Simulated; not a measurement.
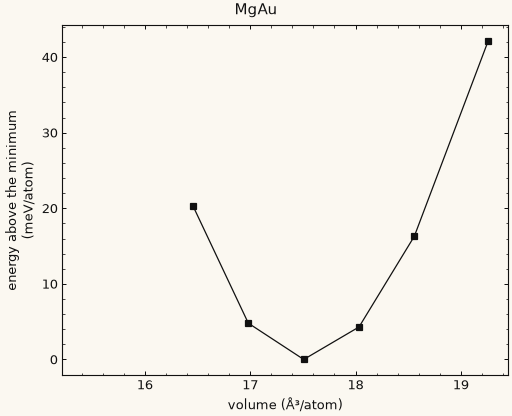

The picture above shows the energy above the minimum against volume for MgAu, space group Pm-3m (No. 221).

Starting cell:
```
Mg Au
1.0
     3.27154    0.00000    0.00000
     0.00000    3.27154    0.00000
     0.00000    0.00000    3.27154
Mg Au
1 1
Direct
  0.50000 0.50000 0.50000
  0.00000 0.00000 0.00000
```

Computed with an electronic-structure code: third-order Birch-Murnaghan fit to density functional energies at scaled volumes of the given relaxed cell, shape and atoms relaxed at each volume (as far as symmetry leaves them free); energies count from the fitted minimum; plane waves with PAW datasets, Γ-centred k mesh. Level: r2SCAN, no spin polarisation.

- wave cutoff: 500 eV
- k mesh: 14×14×14
- occupations: Gaussian
- smearing width: 0.1 eV

The points at volume 15.407 Å³/atom and 15.932 Å³/atom are left out of the plot. What values does the calculation give there?

```json
{"volume (Å³/atom)": "15.407", "energy above the minimum (meV/atom)": "92.6"}
{"volume (Å³/atom)": "15.932", "energy above the minimum (meV/atom)": "48.8"}
```

Wall time of the runs with 2 atoms in the input, where recorded: r2SCAN single point (7 runs), 8.7 to 12 s each; r2SCAN cell relaxation, 36 s. They ran on one thread of Arm Neoverse V1. The times give a sense of scale, and aren't a controlled comparison. The hosts were shared, and the program was a development build.
